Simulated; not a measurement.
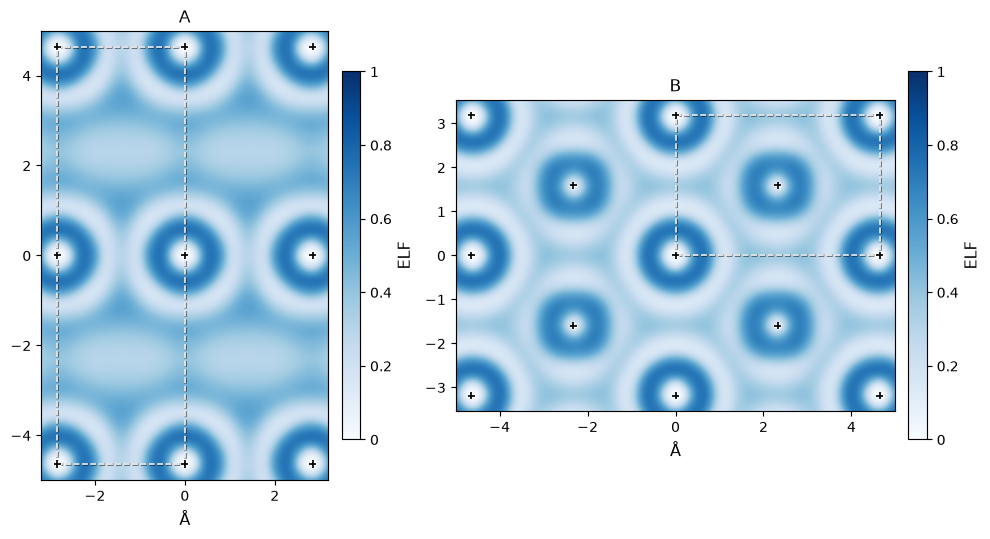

The ELF of 2 systems, each on a plane through atoms (crosses mark nuclei in the plane).

These are results of an electronic-structure code, DFT PBEsol, scalar-relativistic, plane waves, PAW, not measurements.

System 1: TaRu, the (100) plane of the conventional cell. Space group Cmmm; changed on purpose from its base cell (strain -0.0600 x Voigt [0, 0, 0, 0, 0, 1], atoms carried along); computed pressure about −10 GPa in this cell; computed without spin polarisation.

System 2: Ta, the (100) plane of the calculation cell. Space group Im-3m.

```
Ta
1.0
    -1.64026    1.64026   -1.64026
    -1.64026   -1.64026    1.64026
     0.00000    6.56104    6.56104
Ta
4
Direct
  0.00000 0.00000 0.00000
  0.50000 0.50000 0.25000
  0.00000 0.00000 0.50000
  0.50000 0.50000 0.75000
```

Question: Which map belongs to which system?

Answer: Panel A is system 2, Ta: the plane holds Ta. Ta–Ta (2.84 Å): the ELF is about 0.30 at the midpoint (no localised pair shows between them). Panel B is system 1, TaRu: the plane holds Ta and Ru. Ta–Ru (2.82 Å): the ELF is about 0.30 at the midpoint.

Timing: of two timed runs behind this (PBEsol single point; inputs of 2 to 4 atoms), the shorter took 26 s of wall time and the longer 29 s, on 1 to 2 threads of Arm Neoverse V1 or Arm Neoverse V2. The hosts were shared with other jobs. The program was a development build.
